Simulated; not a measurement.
# GaSb (I-4m2): notebook

Aim: see how the results for GaSb move with the level of theory and the settings. Levels: PBE, LDA. Tasks: band structure, single point, equation of state.

Program: an electronic-structure code. These are calculated values, not measurements. Logs are shortened: lines on timing, memory, paths and dates and some standing lists are left out, and cuts for length are marked.

## (1) Starting point

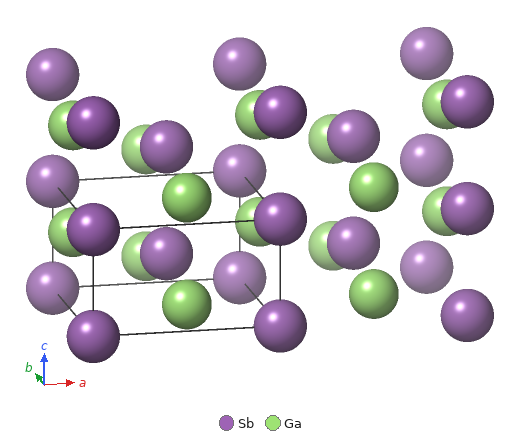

The structure, seen slightly off an axis (antimony purple, gallium green).

Measurements of this composition are mostly on another form, of space group No. 216.

## (2) Band structure, PBE

The input, input.yaml:

```yaml
crystal:
  lattice:
    - [-2.753434, 2.753434, 1.590707]
    - [2.753434, -2.753434, 1.590707]
    - [2.753434, 2.753434, -1.590707]
  atoms:
    - { symbol: Sb, position: [0.0, 0.0, 0.0] }
    - { symbol: Ga, position: [0.75, 0.25, 0.5] }
kpoints:
  mp_grid: { grid: [10, 10, 10] }
  band_path:
    path:
      - [0.0, 0.0, 0.0]
      - [0.0, 0.0, 0.5]
      - [-0.5, 0.5, 0.5]
      - [0.0, 0.0, 0.0]
      - [0.3334393767, 0.3334393767, -0.3334393767]
      - [0.25, 0.25, 0.25]
      - [0.0, 0.5, 0.0]
      - [-0.3334393767, 0.6665606233, 0.3334393767]
    npoints: 8
scf:
  occupations: { method: fermi_dirac, width: 0.05 }
hamiltonian:
  xc: pbe
  pseudopotentials: { kind: all_electron, lapw: { basis_error: 0.001 } }
output:
  forces: true
  stress: true
  eigenvalues: true
```

Potentials or basis: all-electron LAPW, scalar-relativistic.

On the command line:

```bash
$ dft run input.yaml --threads 1 --pin off --max-ram 3072MiB --backend cpu --events-out ev --progress --plain --runs-dir out
```

The log of the run:

```text
Warning: RAYON_NUM_THREADS=1 ignored (pool sized by the plan → 1); use --threads N
LAPW: plane waves up to 7.734 Å⁻¹, error target 1.0e-3 eV per atom; small_component_spin mean_spin; Ga in spheres of 1.407 Å, 21 of its electrons in bands, Dirac shells []; Sb in spheres of 1.459 Å, 23 of its electrons in bands, Dirac shells [] (how accurate: hamiltonian.pseudopotentials.lapw.basis_error, Limitations)
Engine: dft, aarch64-unknown-linux-gnu
Pseudopotentials: kind: all_electron
Pseudopotential: Sb, LAPW, valence charge 23, lapw/all_electron/scalar/gaussian/Sb, Koelling and Harmon's equation, gaussian nucleus
Pseudopotential: Ga, LAPW, valence charge 21, lapw/all_electron/scalar/gaussian/Ga, Koelling and Harmon's equation, gaussian nucleus
Functional definition: PBE
  parameter kappa = 0.804
  parameter beta = 0.06672455060314922
  exchange = pbe_x(kappa = kappa, mu = beta*pi^2/3)
  correlation = pbe_c(beta = beta)
Crystal: 2 atoms, lattice volume = 48.239 Å³
Basis set: ecut = 227.90333219835708 eV, 367 PW (Γ), FFT grids on a1+a2, a2, a3, exchange–correlation at level 2
Bands: 27, of which v1, the nominal top of the filled ones, is band 22 counted from 1 (21 counted from 0)
Symmetry: 8 space group operations
Space group: I-4m2 (ITA 119), of the structure as read, at distance tolerance 3.6e-5 Å
k-points: 102 of 1000 (time reversal used)
Non-local potential: Sb, projectors of the file, none
Non-local potential: Ga, projectors of the file, none
Initial density: superposition of atomic densities (chi_scale 0.1, normalization cell, long waves kept (reshape's long-wave potential 0.00 eV rms))
Initial wavefunctions: plane waves of lowest kinetic energy (no species holds an atomic orbital)
Functional: x = pbe(κ = 0.804, μ = 0.2195149727645171), c = pbe(β = 0.06672455060314922)
iter 1 solved again at ethr=1.10e-4 eV; its pass at ethr=1.00e-1 eV (dr2=4.86e-2 eV) is discarded
SCF iter   1: F=—  HF=-229268.008425 eV  |F-HF|=—  |Δ(HF+E_count)|=         —  Δρ=1.17e-2  dr2=4.88e-2  ethr=1.10e-4  ⟨swp⟩=3.0  Hψ=18457  notcnv=0
preconditioner: auto → Kerker (q_TF=auto, 2.687 Å⁻¹)  [metal: Δε(μ)=0.087 eV  Ē_g=14.928 eV  σ=0.050 eV  W_gap=0.36  n_scr=16 (ndim 8)  ℏωp=22.7 eV  f_vac=0.000  D(μ)=0.56/eV (n_scr^D=0)]
SCF iter   2: F=—  HF=-229267.986617 eV  |F-HF|=—  |Δ(HF+E_count)|=   2.18e-2  Δρ=7.70e-3  dr2=2.35e-2  ethr=1.10e-4  ⟨swp⟩=2.0  Hψ=8450  notcnv=0
SCF iter   3: F=—  HF=-229267.984883 eV  |F-HF|=—  |Δ(HF+E_count)|=   1.73e-3  Δρ=5.00e-3  dr2=1.05e-2  ethr=5.33e-5  ⟨swp⟩=2.0  Hψ=8032  notcnv=0
SCF iter   4: F=—  HF=-229267.985216 eV  |F-HF|=—  |Δ(HF+E_count)|=   3.34e-4  Δρ=1.85e-3  dr2=1.75e-3  ethr=2.39e-5  ⟨swp⟩=2.0  Hψ=8052  notcnv=0
SCF iter   5: F=—  HF=-229267.985486 eV  |F-HF|=—  |Δ(HF+E_count)|=   2.69e-4  Δρ=5.84e-4  dr2=2.16e-4  ethr=3.98e-6  ⟨swp⟩=2.0  Hψ=8033  notcnv=0
SCF iter   6: F=—  HF=-229267.985406 eV  |F-HF|=—  |Δ(HF+E_count)|=   8.00e-5  Δρ=2.07e-4  dr2=2.45e-5  ethr=4.91e-7  ⟨swp⟩=2.0  Hψ=8030  notcnv=0
SCF iter   7: F=—  HF=-229267.985414 eV  |F-HF|=—  |Δ(HF+E_count)|=   8.12e-6  Δρ=7.43e-5  dr2=3.44e-6  ethr=5.57e-8  ⟨swp⟩=2.8  Hψ=8142  notcnv=0
iter 8 solved again at ethr=2.76e-10 eV; its pass at ethr=7.81e-9 eV (dr2=1.21e-7 eV) is discarded
SCF iter   8: F=—  HF=-229267.985416 eV  |F-HF|=—  |Δ(HF+E_count)|=   1.86e-6  Δρ=1.51e-5  dr2=1.22e-7  ethr=2.76e-10  ⟨swp⟩=2.0  Hψ=14073  notcnv=0
SCF iter   9: F=-229267.985416 eV  HF=-229267.985416 eV  |F-HF|=2.18e-9  |Δ(HF+E_count)|=  9.90e-10  Δρ=4.16e-6  dr2=7.93e-9  ethr=2.76e-10  ⟨swp⟩=2.0  Hψ=8030  notcnv=0
SCF 1 converged in 9 iterations: F = -229267.985416 eV  dr2 = 7.93e-9
NSCF: frozen V_eff on 57 k-points
SCF converged after 9 iterations
Free energy (F): -229267.985416 eV
Harris-Foulkes:  -229267.985416 eV  (|F-HF|=2.18e-9)
Internal energy: -229267.980620 eV  (E = F + TS)
E sigma→0 (E₀):  -229267.983018 eV
Entropy (-TS):   -0.004796 eV (-2.398 meV/atom)
Fermi energy:    12.384044 eV
--- Per-component energies (eV) ---
  E_band       = -1656.862344
  E_kinetic    = 239811.102124
  E_xc         = -6702.956876
  E_electrostatic = -462376.125868  (all electrons and nuclei)
  E_smearing   = -0.004796  (= −TS)
  E_closure    = 0.000000  (closes the sum)
  E_atoms      = -229261.009040  (free atoms, spherical and without spin; not in F)
  Σ components = -229267.985416   (vs F -229267.985416, Δ=0.00e0)
  Basis errors (estimates in eV, not in F): energy 3.7e-4 per atom: plane waves 3.3e-4 (1.8e-4 summed), levels above the bands 5.3e-66, relativity 6.8e-9, radial functions 4.3e-5, core shells 3.9e-9; eigenvalues (radial functions only) 5.2e-6; not estimated: angular momenta, meshes, grids; target (lapw.basis_error) 1.0e-3; muffin-tin radii Ga 1.407 Å, Sb 1.459 Å
--- Forces (eV/Å), atoms counted from 1 ---
  atom   1  Sb    -0.00000000     0.00000000     0.00000000
  atom   2  Ga     0.00000000    -0.00000000     0.00000000
  max |Σ_I F_I| component: 5.20e-18 eV/Å
--- Stress (GPa, compression-positive) ---
        0.465462       0.000000       0.000000
        0.000000       0.465462       0.000000
        0.000000       0.000000      -0.442798
  P = ⅓ Tr σ = 0.1627 GPa (1.627 kbar)
--- Band table (eV; the first three rows and the last of 102) ---
  k-point 0: bands = ["-131.7911", "-131.3405", "-84.7903", "-84.7443", "-84.7443", "-82.0898", "-82.0629", "-82.0629", "-16.6564", "-16.5589", "-16.5589", "-16.5466", "-16.5449", "-2.5124", "-2.4297", "-2.4251", "-2.4021", "-2.4021", "0.4565", "9.4693", "10.5398", "10.5398", "15.8519", "17.3713", "19.5082", "19.5082", "19.9138"]
  k-point 1: bands = ["-131.7911", "-131.3405", "-84.7903", "-84.7443", "-84.7443", "-82.0898", "-82.0629", "-82.0629", "-16.6564", "-16.5589", "-16.5586", "-16.5468", "-16.5443", "-2.5114", "-2.4319", "-2.4240", "-2.4022", "-2.4011", "0.5439", "8.4824", "10.6442", "11.3361", "16.3174", "17.2024", "18.7675", "19.0508", "20.0550"]
  k-point 2: bands = ["-131.7911", "-131.3405", "-84.7903", "-84.7443", "-84.7443", "-82.0898", "-82.0629", "-82.0629", "-16.6564", "-16.5591", "-16.5579", "-16.5473", "-16.5427", "-2.5089", "-2.4374", "-2.4213", "-2.4027", "-2.3987", "0.8009", "7.1061", "10.9513", "12.2311", "16.6477", "17.4931", "17.8474", "18.1664", "19.7318"]
  k-point 101: bands = ["-131.7911", "-131.3405", "-84.7903", "-84.7443", "-84.7443", "-82.0898", "-82.0629", "-82.0629", "-16.6564", "-16.5562", "-16.5562", "-16.5530", "-16.5322", "-2.5126", "-2.5050", "-2.3958", "-2.3958", "-2.3951", "3.0745", "6.5070", "7.4482", "7.4482", "15.8131", "17.3529", "22.7781", "22.7781", "25.5022"]
```

Run time: 58 s. Hardware: 1 thread of Arm Neoverse V1, shared host; peak memory 0.42 GiB.

Results:

| Property | Result |
| --- | --- |
| Free energy | -229267.9854 eV |
| Pressure | 0.2 GPa |
| Band gap along the path | none (metal or under the smearing width) |

Stress tensor (GPa, compression positive):
```
 0.47  0.00  0.00
 0.00  0.47  0.00
 0.00  0.00 -0.44
```

Levels at the corners of the path, in eV from the Fermi level:
```
point  band 20  band 21  band 22  band 23  band 24  band 25
    Γ    -2.91    -1.84    -1.84     3.47     4.99     7.12
    X    -8.00     0.01     1.81     2.17     2.38     4.55
    M    -5.88    -4.94    -4.94     3.43     4.97    10.39
    Γ    -2.91    -1.84    -1.84     3.47     4.99     7.12
    Z    -4.85    -3.33    -3.33    -2.97     3.90     6.12
    P    -5.27    -4.33    -3.07     3.69     3.75     4.37
    N    -5.59    -2.43    -1.47    -1.12     2.43     3.29
   Z1    -4.85    -3.33    -3.33    -2.97     3.90     6.12
```

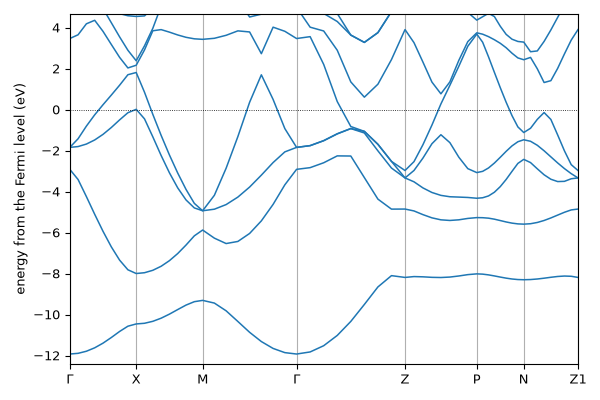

Bands along the path. Deeper bands lie below the picture.

Caveat: spin-orbit coupling is left out, which moves the levels of the heavy elements.

## (3) Single point, LDA, 22.67 Å³/atom (volume scaled by 0.94)

The input, input.yaml:

```yaml
crystal:
  lattice:
    - [-2.6972256977, 2.6972256977, 1.5582344802]
    - [2.6972256977, -2.6972256977, 1.5582344802]
    - [2.6972256977, 2.6972256977, -1.5582344802]
  atoms:
    - { symbol: Sb, position: [0.0, 0.0, 0.0] }
    - { symbol: Ga, position: [0.75, 0.25, 0.5] }
kpoints:
  mp_grid: { grid: [10, 10, 10] }
scf:
  occupations: { method: fermi_dirac, width: 0.05 }
hamiltonian:
  xc: lda
  pseudopotentials: { kind: all_electron, lapw: { basis_error: 0.001 } }
output:
  forces: true
  stress: true
  eigenvalues: true
```

Potentials or basis: all-electron LAPW, scalar-relativistic.

On the command line:

```bash
$ dft run input.yaml --threads 1 --pin off --max-ram 3072MiB --backend cpu --events-out ev --progress --plain --runs-dir out
```

It took 52 s on 1 thread of Arm Neoverse V1, shared host; peak memory 0.41 GiB.

It converged, with:

- Free energy: -229043.5676 eV
- Pressure: -1.1 GPa
- Band gap on the k mesh: none (metal or under the smearing width)

## (4) Single point, LDA, 23.15 Å³/atom (volume scaled by 0.96)

input.yaml: that of step 3 with these lines changed.

```diff
@@ -2,5 +2,5 @@
   lattice:
-    - [-2.6972256977, 2.6972256977, 1.5582344802]
-    - [2.6972256977, -2.6972256977, 1.5582344802]
-    - [2.6972256977, 2.6972256977, -1.5582344802]
+    - [-2.7162208707, 2.7162208707, 1.569208324]
+    - [2.7162208707, -2.7162208707, 1.569208324]
+    - [2.7162208707, 2.7162208707, -1.569208324]
   atoms:
```

On the command line:

```bash
$ dft run input.yaml --threads 1 --pin off --max-ram 3072MiB --backend cpu --events-out ev --progress --plain --runs-dir out
```

It took 52 s on 1 thread of Arm Neoverse V1, shared host; peak memory 0.41 GiB.

It converged, with:

| Quantity | Value |
| --- | --- |
| Free energy | -229043.5575 eV |
| Pressure | -2.3 GPa |
| Band gap on the k mesh | none (metal or under the smearing width) |

## (5) Single point, LDA, 23.64 Å³/atom (volume scaled by 0.98)

input.yaml: that of step 4 with these lines changed.

```diff
@@ -2,5 +2,5 @@
   lattice:
-    - [-2.7162208707, 2.7162208707, 1.569208324]
-    - [2.7162208707, -2.7162208707, 1.569208324]
-    - [2.7162208707, 2.7162208707, -1.569208324]
+    - [-2.7349540204, 2.7349540204, 1.5800307924]
+    - [2.7349540204, -2.7349540204, 1.5800307924]
+    - [2.7349540204, 2.7349540204, -1.5800307924]
   atoms:
```

On the command line:

```bash
$ dft run input.yaml --threads 1 --pin off --max-ram 3072MiB --backend cpu --events-out ev --progress --plain --runs-dir out
```

It took 52 s on 1 thread of Arm Neoverse V1, shared host; peak memory 0.41 GiB.

Results (log left out):

```yaml
Free_energy: -229043.5406 eV
Pressure: -3.3 GPa
Band_gap_on_the_k_mesh: none (metal or under the smearing width)
```

## (6) Single point, LDA, 24.12 Å³/atom

input.yaml: that of step 5 with these lines changed.

```diff
@@ -2,5 +2,5 @@
   lattice:
-    - [-2.7349540204, 2.7349540204, 1.5800307924]
-    - [2.7349540204, -2.7349540204, 1.5800307924]
-    - [2.7349540204, 2.7349540204, -1.5800307924]
+    - [-2.753434, 2.753434, 1.590707]
+    - [2.753434, -2.753434, 1.590707]
+    - [2.753434, 2.753434, -1.590707]
   atoms:
```

Potentials or basis: all-electron LAPW, scalar-relativistic.

On the command line:

```bash
$ dft run input.yaml --threads 1 --pin off --max-ram 3072MiB --backend cpu --events-out ev --progress --plain --runs-dir out
```

Wall time 51 s (1 thread of Arm Neoverse V1, shared host); peak memory 0.4 GiB.

Results (log left out):

- Free energy: -229043.5176 eV
- Pressure: -4.3 GPa
- Band gap on the k mesh: none (metal or under the smearing width)

## (7) Single point, LDA, 24.60 Å³/atom (volume scaled by 1.02)

input.yaml: that of step 6 with these lines changed.

```diff
@@ -2,5 +2,5 @@
   lattice:
-    - [-2.753434, 2.753434, 1.590707]
-    - [2.753434, -2.753434, 1.590707]
-    - [2.753434, 2.753434, -1.590707]
+    - [-2.7716691937, 2.7716691937, 1.6012417905]
+    - [2.7716691937, -2.7716691937, 1.6012417905]
+    - [2.7716691937, 2.7716691937, -1.6012417905]
   atoms:
```

On the command line:

```bash
$ dft run input.yaml --threads 1 --pin off --max-ram 3072MiB --backend cpu --events-out ev --progress --plain --runs-dir out
```

Run time: 50 s. Hardware: 1 thread of Arm Neoverse V1, shared host; peak memory 0.4 GiB.

Results (log left out):

```yaml
Free_energy: -229043.4893 eV
Pressure: -5.1 GPa
Band_gap_on_the_k_mesh: none (metal or under the smearing width)
```

## (8) Single point, LDA, 25.08 Å³/atom (volume scaled by 1.04)

input.yaml: that of step 7 with these lines changed.

```diff
@@ -2,5 +2,5 @@
   lattice:
-    - [-2.7716691937, 2.7716691937, 1.6012417905]
-    - [2.7716691937, -2.7716691937, 1.6012417905]
-    - [2.7716691937, 2.7716691937, -1.6012417905]
+    - [-2.7896675499, 2.7896675499, 1.6116397558]
+    - [2.7896675499, -2.7896675499, 1.6116397558]
+    - [2.7896675499, 2.7896675499, -1.6116397558]
   atoms:
```

On the command line:

```bash
$ dft run input.yaml --threads 1 --pin off --max-ram 3072MiB --backend cpu --events-out ev --progress --plain --runs-dir out
```

Run time: 50 s. Hardware: 1 thread of Arm Neoverse V1, shared host; peak memory 0.4 GiB.

Results (log left out):

```yaml
Free_energy: -229043.4563 eV
Pressure: -5.8 GPa
Band_gap_on_the_k_mesh: none (metal or under the smearing width)
```

## (9) Single point, LDA, 25.57 Å³/atom (volume scaled by 1.06)

input.yaml: that of step 8 with these lines changed.

```diff
@@ -2,5 +2,5 @@
   lattice:
-    - [-2.7896675499, 2.7896675499, 1.6116397558]
-    - [2.7896675499, -2.7896675499, 1.6116397558]
-    - [2.7896675499, 2.7896675499, -1.6116397558]
+    - [-2.8074366121, 2.8074366121, 1.6219052539]
+    - [2.8074366121, -2.8074366121, 1.6219052539]
+    - [2.8074366121, 2.8074366121, -1.6219052539]
   atoms:
```

Potentials or basis: all-electron LAPW, scalar-relativistic.

On the command line:

```bash
$ dft run input.yaml --threads 1 --pin off --max-ram 3072MiB --backend cpu --events-out ev --progress --plain --runs-dir out
```

It took 50 s on 1 thread of Arm Neoverse V1, shared host; peak memory 0.4 GiB.

Results (log left out):

| Item | Value |
| --- | --- |
| Free energy | -229043.4191 eV |
| Pressure | -6.5 GPa |
| Band gap on the k mesh | none (metal or under the smearing width) |

## (10) Equation of state, LDA

No new run: the results of the series are fitted here.

Results:

```yaml
Equilibrium_volume: "22.29 Å³/atom (rough: see the caveat)"
Bulk_modulus_at_fixed_shape_and_positions: 65 GPa (rough)
```

Energy against volume, from the lowest point:
```
volume (Å³/atom)  energy (meV/atom)
          22.672               0.00
          23.155               5.06
          23.637              13.53
          24.120              25.01
          24.602              39.17
          25.084              55.68
          25.567              74.26
```

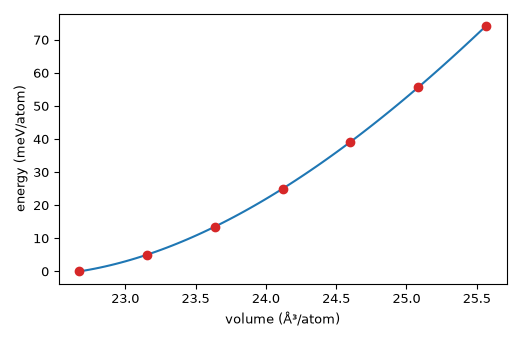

E(V) and its fit.

Caveat: the fit and the printed pressures may not fully agree, or the minimum may lie at the end of the range; the cell was scaled at fixed shape and fractional positions, which overstates the stiffness of a crystal with free parameters, most of all of layers and chains. The run has no spin-orbit coupling, so splittings on Sb are missing.
